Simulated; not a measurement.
# YC$_{2}$: what the fields show

The calculation's input:

```
crystal:
  lattice:
    - [-1.7506762146, 1.7506762146, 2.9988454708]
    - [1.7506762146, -1.7506762146, 2.9988454708]
    - [1.7506762146, 1.7506762146, -2.9988454708]
  atoms:
    - { symbol: "Y", position: [0.0, 0.0, 0.0] }
    - { symbol: C, position: [0.3938658383, 0.3938658383, 0.0] }
    - { symbol: C, position: [0.6061341617, 0.6061341617, 0.0] }
basis:
  ecutwfc: 500
kpoints:
  mp_grid: { grid: [16, 16, 16] }
hamiltonian:
  xc: r2scan
scf:
  occupations: { method: gaussian, width: 0.1 }
output:
  forces: true
  stress: true
  eigenvalues: true
  write_density: true
  write_potential: true
  elf: true
  volumetric_format: npy
relax:
  adjacent_minimum: "off"
  f_tol: 0.01
  max_steps: 30
  cell: { stress_tol: 0.1, fix: [volume] }
```

Command:

```sh
dft run input.yaml --threads 1 --pin off --max-ram 2560MiB --backend cpu --events-out ev --progress --plain --runs-dir out
```

Below, planes, directions and counts refer to the conventional cell (a = 3.50 Å, b = 3.50 Å, c = 6.02 Å, α = 90.00°, β = 90.00°, γ = 90.00°).

The fields are those of the run's last geometry, not of the input's.

Space group I4/mmm; changed on purpose from its base cell (volume × 0.88, shape and atoms relaxed); computed pressure about 19 GPa in this cell; computed without spin polarisation.

All numbers below come from DFT r2SCAN, scalar-relativistic, plane waves, PAW.

The density is the valence pseudo-density of a PAW calculation; it isn't the true density close to the nuclei.

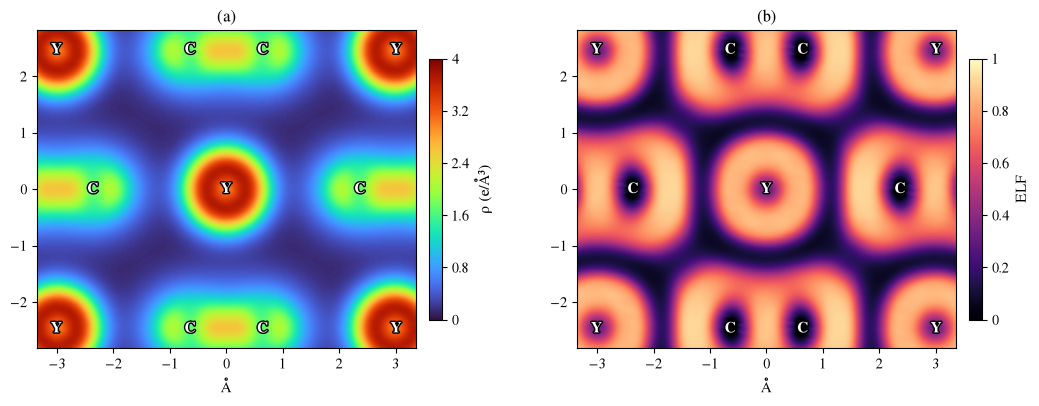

Figure 1. (a) valence charge density (pseudo); (b) ELF on the (11̄0) plane of the conventional cell.

Read the bonding off the picture.

- The plane passes through Y and C nuclei.
- C–C (1.29 Å): ρ is about 2.6 e/Å³ halfway; the ELF peaks at about 0.90 between the atoms.
- Y–C (2.37 Å): the density is about 0.41 e/Å³ at the midpoint; the ELF peaks at about 0.90 in the valence shell of C, 0.7 Å from its nucleus, and drops to about 0.15 between the two atoms: no shared electron pair shows on this line.
- Y–C (2.55 Å): the density is about 0.27 e/Å³ at the midpoint; the ELF peaks at about 0.70 in the valence shell of C, 0.7 Å from its nucleus, and drops to about 0.10 between the two atoms: no shared electron pair shows on this line.
- Between the atoms the lowest density in this plane is 0.14 e/Å³.
- The features right at Y lie inside the PAW spheres, where the map follows smoothed inner orbitals and isn't to be read closely.

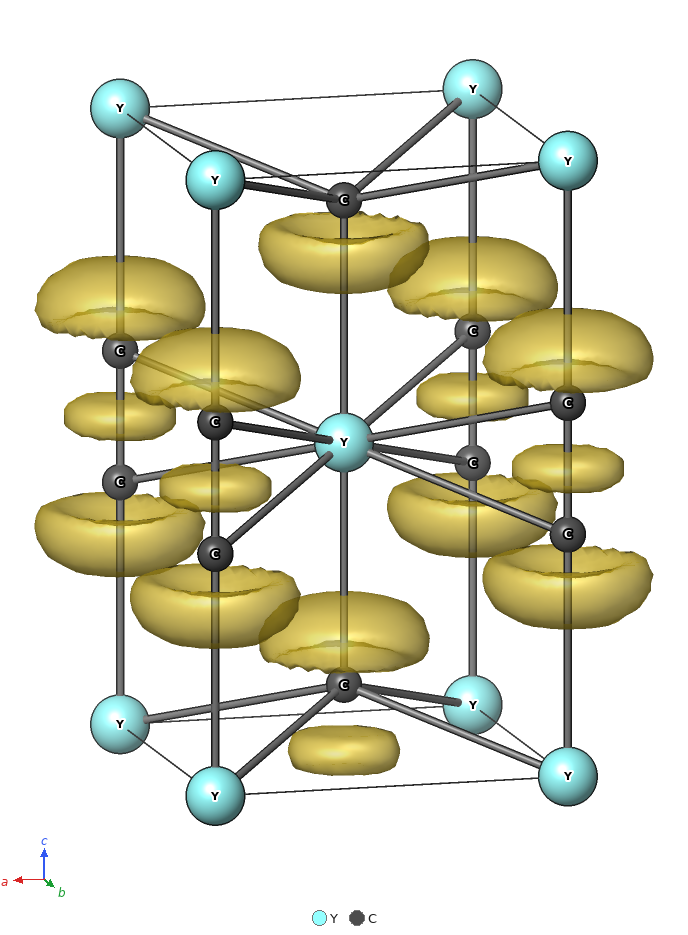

Figure 2. Isosurface of the ELF at 0.8 (yellow), seen at an oblique angle. Core shells and regions of very low density are left out. Sticks mark near contacts.

What do the ELF domains correspond to?

At this value the surface marks out two regions between bonded C–C atoms and four lobes of the valence shell of C pointing towards Y, counted in one cell of 6 atoms. Regions shared between cells count once.

Does the calculation give a band gap?

It has no gap at the Fermi level at this level of theory.

The r2SCAN fixed-volume relaxation behind this (3 atoms in its input) took 3.5 min on one thread of Intel Xeon at 2.5 GHz (Skylake/Cascade Lake), with a peak memory of 0.65 GiB. The host was shared, so the time is rough. The program was a development build.
